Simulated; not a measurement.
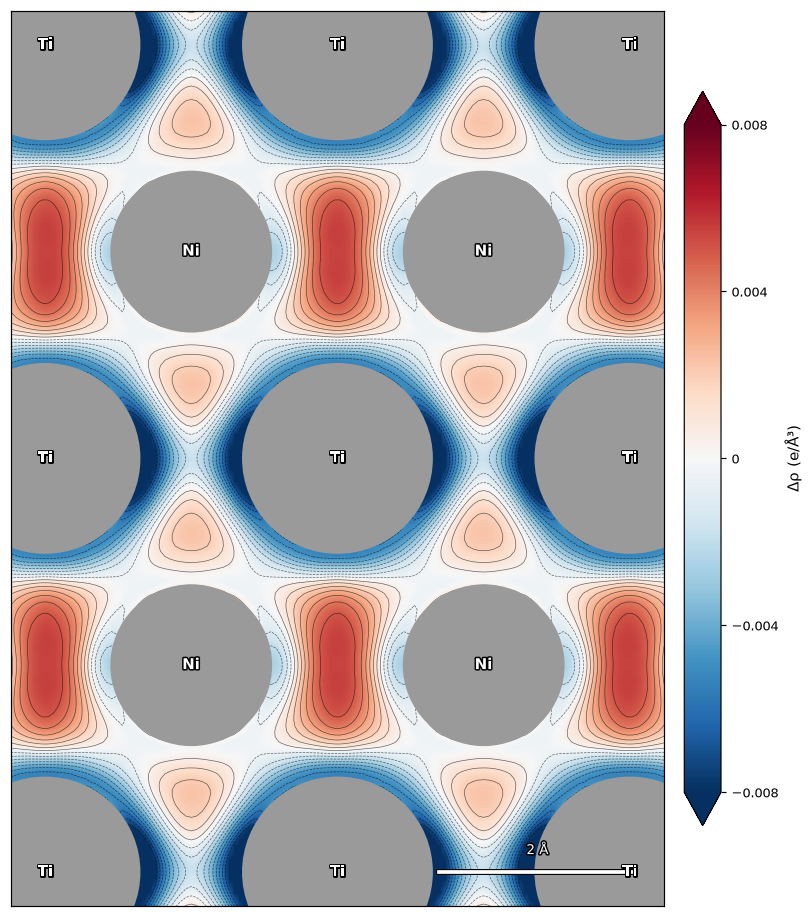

TiNi: difference of two self-consistent densities at the same geometry, ρ(r2SCAN) − ρ(PBE), on the (11̄0) plane of the conventional cell. Grey discs cover the cores, where the PAW densities can't be compared. Cores are masked to 1.0 Å (Ti) and 0.8 Å (Ni).

Space group Pm-3m; computed without spin polarisation. The cell comes from a database of computed structures, not from a measurement.

Both runs: unnamed code, scalar-relativistic, plane waves and PAW, same cutoff, k-points and PAW files (made with PBE).

What differs between the two levels of theory?

Against PBE, and outside the masked cores, the largest gain, 0.006 e/Å³, lies 1.5 Å from a nickel nucleus and 1.9 Å from a titanium one, and the largest loss lies at the edge of the masked core of Ti. Bader charges are Ti +1.20 and Ni −1.20 e with PBE and Ti +1.33 and Ni −1.33 e with r2SCAN. Among metals such charges hang on how the charge between the atoms is shared out. At this volume the pressure is 4 GPa with PBE and 0 GPa with r2SCAN.

Run times: of two timed runs behind this (inputs of 2 atoms), the shorter took 26 s of wall time and the longer 30 s, on one thread of Arm Neoverse N1. Launch command: `dft run input.yaml --threads 1 --pin off --max-ram 2560MiB --backend cpu --events-out ev --progress --plain --runs-dir out`. The hosts were shared, and the program was a development build.
